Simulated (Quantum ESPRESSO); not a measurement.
TiAl: phonon calculation (part 1 of 2)

TiAl (P4/mmm, 2 atoms in the cell), computed with Kohn-Sham DFT of a periodic cell, PBE, JTH 2.0 PBE, no spin polarisation (Quantum ESPRESSO 7.5).

The structure derives from an entry of the Crystallography Open Database.

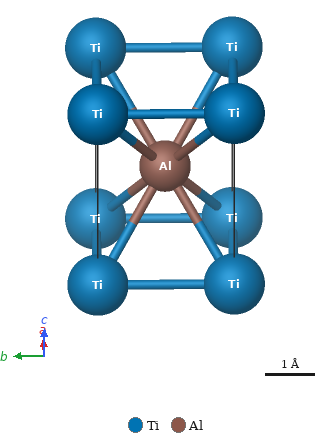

Fig. 1: The structure as given in the input (ball-and-stick view of the cell of the calculation, seen at an oblique angle).

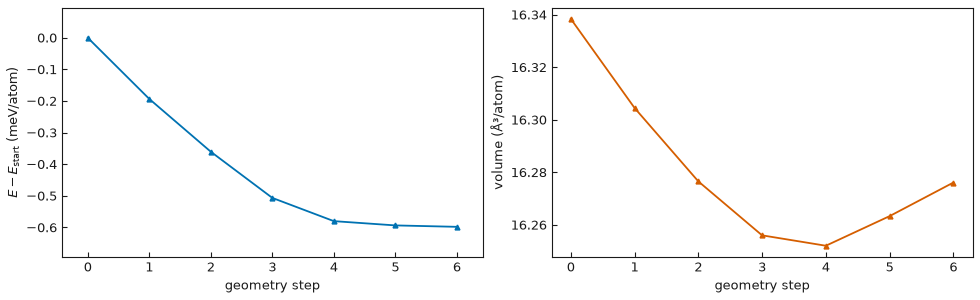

Fig. 2: Progress of the relaxation, step by step (steps are counted from 0).

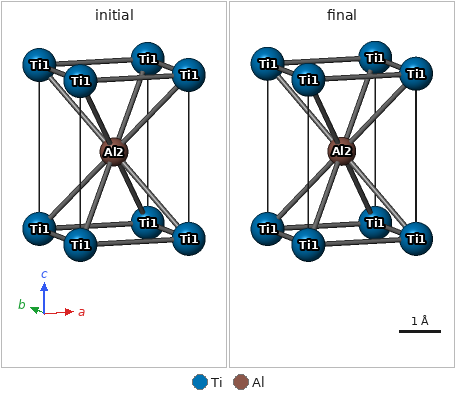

Fig. 3: Before (left) and after (right) the relaxation, at one scale (ball-and-stick view of the cell of the calculation, seen slightly off an axis). The energy falls by 0.6 meV per atom in 6 geometry steps. All forces vanish by symmetry, so only the cell relaxes. The atoms keep their places relative to the cell (all moves are under 0.005 Å). The volume changes by −0.4 %, with a = b 2.837 → 2.820 Å (−0.6 %), c 4.059 → 4.092 Å (+0.8 %). Distances before and after: Ti1–Ti1 2.837 → 2.820 Å, Al2–Al2 2.837 → 2.820 Å. The space group stays P4/mmm (No. 123). (Atoms are counted from 1 in the order of the input.)

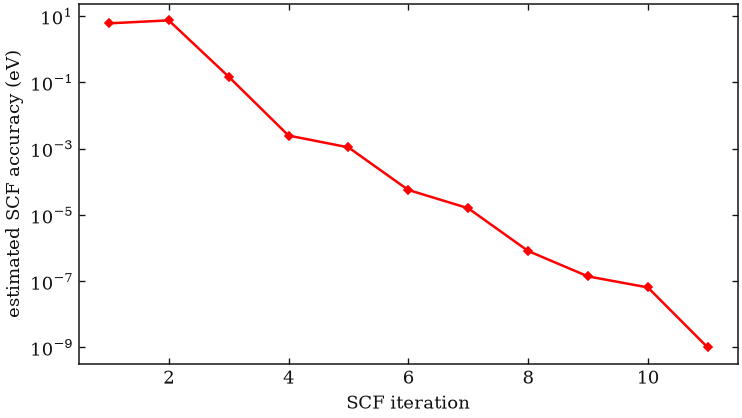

Fig. 4: Convergence of the self-consistent field: estimated SCF accuracy against the iteration. The field takes 11 iterations in all.

The input and output of the run follow.

### The input
```
&CONTROL
  calculation = 'scf'
  prefix = 'pwscf'
  outdir = './tmp'
  pseudo_dir = './pseudo'
  tprnfor = .true.
  tstress = .true.
  disk_io = 'low'
/
&SYSTEM
  ibrav = 0
  nat = 2
  ntyp = 2
  ecutwfc = 36
  ecutrho = 216
  nbnd = 13
  occupations = 'smearing'
  smearing = 'mp'
  degauss = 0.01999163
/
&ELECTRONS
  conv_thr = 4d-10
  electron_maxstep = 120
  mixing_beta = 0.5
  mixing_ndim = 12
/
ATOMIC_SPECIES
Ti    47.8670 Ti.GGA_PBE-JTH.UPF
Al    26.9815 Al.GGA_PBE-JTH.UPF
CELL_PARAMETERS angstrom
   2.8373000000    0.0000000000    0.0000000000
   0.0000000000    2.8373000000    0.0000000000
   0.0000000000    0.0000000000    4.0591000000
ATOMIC_POSITIONS crystal
Ti     0.0000000000    0.0000000000    0.0000000000
Al     0.5000000000    0.5000000000    0.5000000000
K_POINTS automatic
6 6 5 0 0 0
```

### File relax.in
```
&CONTROL
  calculation = 'vc-relax'
  prefix = 'pwscf'
  outdir = './tmp'
  pseudo_dir = './pseudo'
  tprnfor = .true.
  tstress = .true.
  disk_io = 'low'
  nstep = 40
  forc_conv_thr = 0.0001
  etot_conv_thr = 1d-06
/
&SYSTEM
  ibrav = 0
  nat = 2
  ntyp = 2
  ecutwfc = 36
  ecutrho = 216
  nbnd = 13
  occupations = 'smearing'
  smearing = 'mp'
  degauss = 0.01999163
/
&ELECTRONS
  conv_thr = 4d-10
  electron_maxstep = 120
  mixing_beta = 0.5
  mixing_ndim = 12
/
&IONS
  ion_dynamics = 'bfgs'
/
&CELL
  cell_dynamics = 'bfgs'
  press = 0
  press_conv_thr = 0.2
/
ATOMIC_SPECIES
Ti    47.8670 Ti.GGA_PBE-JTH.UPF
Al    26.9815 Al.GGA_PBE-JTH.UPF
CELL_PARAMETERS angstrom
   2.8373000000    0.0000000000    0.0000000000
   0.0000000000    2.8373000000    0.0000000000
   0.0000000000    0.0000000000    4.0591000000
ATOMIC_POSITIONS crystal
Ti     0.0000000000    0.0000000000    0.0000000000
Al     0.5000000000    0.5000000000    0.5000000000
K_POINTS automatic
6 6 5 0 0 0
```

### File scf2.in
```
&CONTROL
  calculation = 'scf'
  prefix = 'pwscf'
  outdir = './tmp'
  pseudo_dir = './pseudo'
  tprnfor = .true.
  tstress = .true.
  disk_io = 'low'
/
&SYSTEM
  ibrav = 0
  nat = 2
  ntyp = 2
  ecutwfc = 36
  ecutrho = 216
  nbnd = 13
  occupations = 'smearing'
  smearing = 'mp'
  degauss = 0.01999163
/
&ELECTRONS
  conv_thr = 1d-13
  electron_maxstep = 120
  mixing_beta = 0.5
  mixing_ndim = 12
  startingpot = 'file'
  startingwfc = 'file'
/
ATOMIC_SPECIES
Ti    47.8670 Ti.GGA_PBE-JTH.UPF
Al    26.9815 Al.GGA_PBE-JTH.UPF
CELL_PARAMETERS angstrom
   2.8204674248    0.0000000000    0.0000000000
   0.0000000000    2.8204674248    0.0000000000
   0.0000000000    0.0000000000    4.0920273617
ATOMIC_POSITIONS crystal
Ti     0.0000000000    0.0000000000    0.0000000000
Al     0.5000000000    0.5000000000    0.5000000000
K_POINTS automatic
6 6 5 0 0 0
```

### File ph.in
```
phonons of TiAl
&INPUTPH
  prefix = 'pwscf'
  outdir = './tmp'
  tr2_ph = 1d-16
  fildyn = 'dyn'
  niter_ph = 60
  alpha_mix(1) = 0.4
/
0.0000000000 0.5000000000 0.3446295901
```

Command:
```bash
OMP_NUM_THREADS=1 pw.x -in pw.in > pw.out
OMP_NUM_THREADS=1 pw.x -in relax.in > relax.out
OMP_NUM_THREADS=1 pw.x -in scf2.in > scf2.out
OMP_NUM_THREADS=1 ph.x -in ph.in > ph.out
```

### Log
```
This program is part of the open-source Quantum ESPRESSO suite
     for quantum simulation of materials; please cite
         "P. Giannozzi et al., J. Phys.:Condens. Matter 21 395502 (2009);
         "P. Giannozzi et al., J. Phys.:Condens. Matter 29 465901 (2017);
         "P. Giannozzi et al., J. Chem. Phys. 152 154105 (2020);
          URL
     in publications or presentations arising from this work. More details at

     file Ti.GGA_PBE-JTH.UPF: wavefunction(s)  4S 3P 0P 3D 0D renormalized
     file Al.GGA_PBE-JTH.UPF: wavefunction(s)  3S 0S 3P 0P renormalized
     Message from routine setup:
     using ibrav=0 with symmetry is DISCOURAGED, use correct ibrav instead

     G-vector sticks info
     --------------------
     sticks:   dense  smooth     PW     G-vecs:    dense   smooth      PW
     Sum         497     333    109                11859     6473    1229

     Using Slab Decomposition

     bravais-lattice index     =            0
     lattice parameter (alat)  =       5.3617  a.u.
     unit-cell volume          =     220.5144 (a.u.)^3
     number of atoms/cell      =            2
     number of atomic types    =            2
     number of electrons       =        15.00
     number of Kohn-Sham states=           13
     kinetic-energy cutoff     =      36.0000  Ry
     charge density cutoff     =     216.0000  Ry
     scf convergence threshold =      4.0E-10
     mixing beta               =       0.5000
     number of iterations used =           12  plain     mixing
     Exchange-correlation= SLA PW PBX PBC
                           (   1   4   3   4   0   0   0)

     celldm(1)=   5.361720  celldm(2)=   0.000000  celldm(3)=   0.000000
     celldm(4)=   0.000000  celldm(5)=   0.000000  celldm(6)=   0.000000

     crystal axes: (cart. coord. in units of alat)
               a(1) = (   1.000000   0.000000   0.000000 )
               a(2) = (   0.000000   1.000000   0.000000 )
               a(3) = (   0.000000   0.000000   1.430621 )

     reciprocal axes: (cart. coord. in units 2 pi/alat)
               b(1) = (  1.000000  0.000000  0.000000 )
               b(2) = (  0.000000  1.000000  0.000000 )
               b(3) = (  0.000000  0.000000  0.698997 )

     PseudoPot. # 1 for Ti read from file:
     Ti.GGA_PBE-JTH.UPF
     Pseudo is Projector augmented-wave + core cor, Zval = 12.0
     Generated using ATOMPAW code
     Shape of augmentation charge: BESSEL
     Using radial grid of 1024 points,  6 beta functions with:
                l(1) =   0
                l(2) =   0
                l(3) =   1
                l(4) =   1
                l(5) =   2
                l(6) =   2
     Q(r) pseudized with 0 coefficients

     PseudoPot. # 2 for Al read from file:
     Al.GGA_PBE-JTH.UPF
     Pseudo is Projector augmented-wave + core cor, Zval =  3.0
     Generated using ATOMPAW code
     Shape of augmentation charge: SINC**2
     Using radial grid of  982 points,  4 beta functions with:
                l(1) =   0
                l(2) =   0
                l(3) =   1
                l(4) =   1
     Q(r) pseudized with 0 coefficients

     atomic species   valence    mass     pseudopotential
     Ti               12.00    47.86700     Ti( 1.00)
     Al                3.00    26.98150     Al( 1.00)

     16 Sym. Ops., with inversion, found

   Cartesian axes

     site n.     atom                  positions (alat units)
         1        Ti     tau(   1) = (   0.0000000   0.0000000   0.0000000  )
         2        Al     tau(   2) = (   0.5000000   0.5000000   0.7153103  )

     number of k points=    30  Methfessel-Paxton smearing, width (Ry)=  0.0200
                       cart. coord. in units 2pi/alat
        k(    1) = (   0.0000000   0.0000000   0.0000000), wk =   0.0111111
        k(    2) = (   0.0000000   0.0000000   0.1397995), wk =   0.0222222
        k(    3) = (   0.0000000   0.0000000   0.2795989), wk =   0.0222222
        k(    4) = (   0.0000000   0.1666667   0.0000000), wk =   0.0444444
        k(    5) = (   0.0000000   0.1666667   0.1397995), wk =   0.0888889
        k(    6) = (   0.0000000   0.1666667   0.2795989), wk =   0.0888889
        k(    7) = (   0.0000000   0.3333333   0.0000000), wk =   0.0444444
        k(    8) = (   0.0000000   0.3333333   0.1397995), wk =   0.0888889
        k(    9) = (   0.0000000   0.3333333   0.2795989), wk =   0.0888889
        k(   10) = (   0.0000000  -0.5000000   0.0000000), wk =   0.0222222
        k(   11) = (   0.0000000  -0.5000000   0.1397995), wk =   0.0444444
        k(   12) = (   0.0000000  -0.5000000   0.2795989), wk =   0.0444444
        k(   13) = (   0.1666667   0.1666667   0.0000000), wk =   0.0444444
        k(   14) = (   0.1666667   0.1666667   0.1397995), wk =   0.0888889
        k(   15) = (   0.1666667   0.1666667   0.2795989), wk =   0.0888889
        k(   16) = (   0.1666667   0.3333333   0.0000000), wk =   0.0888889
        k(   17) = (   0.1666667   0.3333333   0.1397995), wk =   0.1777778
        k(   18) = (   0.1666667   0.3333333   0.2795989), wk =   0.1777778
        k(   19) = (   0.1666667  -0.5000000   0.0000000), wk =   0.0444444
        k(   20) = (   0.1666667  -0.5000000   0.1397995), wk =   0.0888889
        k(   21) = (   0.1666667  -0.5000000   0.2795989), wk =   0.0888889
        k(   22) = (   0.3333333   0.3333333   0.0000000), wk =   0.0444444
        k(   23) = (   0.3333333   0.3333333   0.1397995), wk =   0.0888889
        k(   24) = (   0.3333333   0.3333333   0.2795989), wk =   0.0888889
        k(   25) = (   0.3333333  -0.5000000   0.0000000), wk =   0.0444444
        k(   26) = (   0.3333333  -0.5000000   0.1397995), wk =   0.0888889
        k(   27) = (   0.3333333  -0.5000000   0.2795989), wk =   0.0888889
        k(   28) = (  -0.5000000  -0.5000000   0.0000000), wk =   0.0111111
        k(   29) = (  -0.5000000  -0.5000000   0.1397995), wk =   0.0222222
        k(   30) = (  -0.5000000  -0.5000000   0.2795989), wk =   0.0222222

     Dense  grid:    11859 G-vectors     FFT dimensions: (  25,  25,  36)

     Smooth grid:     6473 G-vectors     FFT dimensions: (  24,  24,  30)

     Check: negative core charge=   -0.000042

     Initial potential from superposition of free atoms

     starting charge      14.9938, renormalised to      15.0000

     negative rho (up, down):  4.323E-04 0.000E+00
     Starting wfcs are   26 randomized atomic wfcs

     Self-consistent Calculation

     iteration #  1     ecut=    36.00 Ry     beta= 0.50
     Davidson diagonalization with overlap
     ethr =  1.00E-02,  avg # of iterations =  2.9

     negative rho (up, down):  4.320E-04 0.000E+00

     total energy              =    -223.08650867 Ry
     estimated scf accuracy    <       0.44865231 Ry

     iteration #  2     ecut=    36.00 Ry     beta= 0.50
     Davidson diagonalization with overlap
     ethr =  2.99E-03,  avg # of iterations =  3.7

     negative rho (up, down):  4.194E-04 0.000E+00

     total energy              =    -223.15947904 Ry
     estimated scf accuracy    <       0.55405243 Ry

     iteration #  3     ecut=    36.00 Ry     beta= 0.50
     Davidson diagonalization with overlap
     ethr =  2.99E-03,  avg # of iterations =  1.6

     negative rho (up, down):  4.101E-04 0.000E+00

     total energy              =    -223.26289184 Ry
     estimated scf accuracy    <       0.01110180 Ry
```

The PBE phonon run behind this took 4.4 min of wall time on one thread of Arm Neoverse V1. The host was shared with other jobs.
